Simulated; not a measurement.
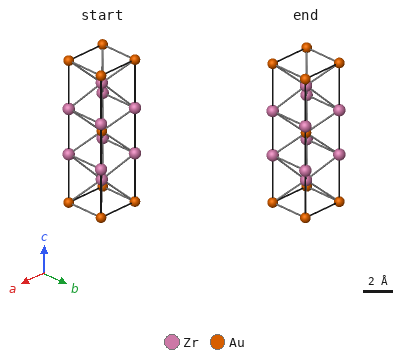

The structure of crystalline Zr₂Au (set up in Immm) before (left) and after (right) a relaxation, at one scale.

The picture is a ball-and-stick view of the cell of the calculation, seen from a free direction.

Case: uniaxial strain along a of +4.5 %; b, c and atoms relaxed.

Theory: DFT PBEsol, scalar-relativistic, plane waves, PAW.

Input
```yaml
crystal:
  lattice:
    - [3.4125798362, 0.0, 0.0]
    - [0.0, 3.2288883378, 0.0]
    - [0.0, 0.0, 11.4022790279]
  atoms:
    - { symbol: Zr, position: [0.0, 0.0, 0.3404042165] }
    - { symbol: Zr, position: [0.5, 0.5, 0.1595957835] }
    - { symbol: Zr, position: [0.5, 0.5, 0.8404042165] }
    - { symbol: Zr, position: [0.0, 0.0, 0.6595957835] }
    - { symbol: Au, position: [0.0, 0.0, 0.0] }
    - { symbol: Au, position: [0.5, 0.5, 0.5] }
basis:
  ecutwfc: 420
kpoints:
  mp_grid: { grid: [12, 12, 4] }
hamiltonian:
  xc: pbesol
scf:
  occupations: { method: gaussian, width: 0.1 }
output:
  forces: true
  stress: true
  eigenvalues: true
  write_density: true
  write_potential: true
  elf: true
  volumetric_format: npy
relax:
  adjacent_minimum: "off"
  f_tol: 0.008
  max_steps: 40
  cell: { stress_tol: 0.015, fix: [a, angles] }
```

Run as
```bash
dft run input.yaml --threads 1 --pin off --max-ram 2560MiB --backend cpu --events-out ev --progress --plain --runs-dir out
```

Q: Summarise the run.

A: The run was cut off at its time limit before it had confirmed the relaxation, so the last structure need not be the relaxed one. The atoms keep their places relative to the cell (all moves are under 0.005 Å). The drawn cell changes as follows: a unchanged at 3.413 Å, b 3.229 → 3.264 Å (+1.1 %), c 11.402 → 11.147 Å (−2.2 %); the volume changes by −1.2 %. Some distances before and after: Zr1–Zr1 3.229 → 3.264 Å, Au5–Au5 3.229 → 3.264 Å, Zr1–Zr2 3.125 → 3.106 Å, Zr1–Au6 2.971 → 2.956 Å. The space group stays Immm (No. 71). After 4 accepted moves (5 points after the start) the energy has fallen by 2.8 meV per atom. The largest force component goes from 0.03 to 0.00018 eV/Å. The pressure goes from −2.65 to −1.29 GPa. The SCF was repeated once at an unchanged geometry on a basis and grid sized afresh for the cell, which shifted the energy by less than 0.05 meV per atom at most. Cost: 4.8 min on 1 thread of Arm Neoverse V2, on a shared host, peak memory 0.86 GiB.
